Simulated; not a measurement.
System: WSe₂, space group P-6m2 (No. 187).

Input of the run:
```
crystal:
  lattice:
    - [3.2972128799, 0.0, 0.0]
    - [-1.64860644, 2.8554701157, 0.0]
    - [0.0, 0.0, 7.1842680083]
  atoms:
    - { symbol: W, position: [0.0, 0.0, 0.0] }
    - { symbol: Se, position: [0.3333333333, 0.6666666667, 0.2319180935] }
    - { symbol: Se, position: [0.3333333333, 0.6666666667, 0.7680819065] }
kpoints:
  mp_grid: { grid: [9, 9, 4] }
hamiltonian:
  xc: r2scan
scf:
  occupations: { method: fixed }
dielectric: {}
```

Run as:
```bash
dft run input.yaml --threads 2 --pin off --max-ram 2211MiB --backend cpu --events-out ev --progress --plain --runs-dir out
```

Computed with an electronic-structure code: Born effective charges by linear response at the zone centre, in units of the proton charge, Cartesian axes of the given cell; DFT, r2SCAN, plane waves, PAW. Level: r2SCAN, no spin polarisation.

- periodic directions: 3
- potentials: PAW
- wave cutoff: 500 eV
- k mesh: 9×9×4

Describe the result: the mean Born effective charge of each atom. The cases: W; Se 1; Se 2.

The largest in size is that of W, −0.82 e, and the charges add up to 0.00 e. W is the most anisotropic: its diagonal components run from −1.05 to −0.36 e. The Born charge xx, in e, is −1.048 for W, 0.524 for Se 1 and 0.524 for Se 2. The Born charge zz, in e, is −0.36 for W, 0.18 for Se 1 and 0.18 for Se 2.

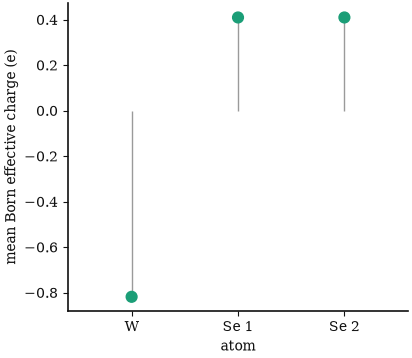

Run time: the run behind this (3 atoms in its input) took 3.1 min (wall time) on 2 threads of Arm Neoverse V2, with a peak memory of 1.4 GiB. The host was shared, and the program was a development build.
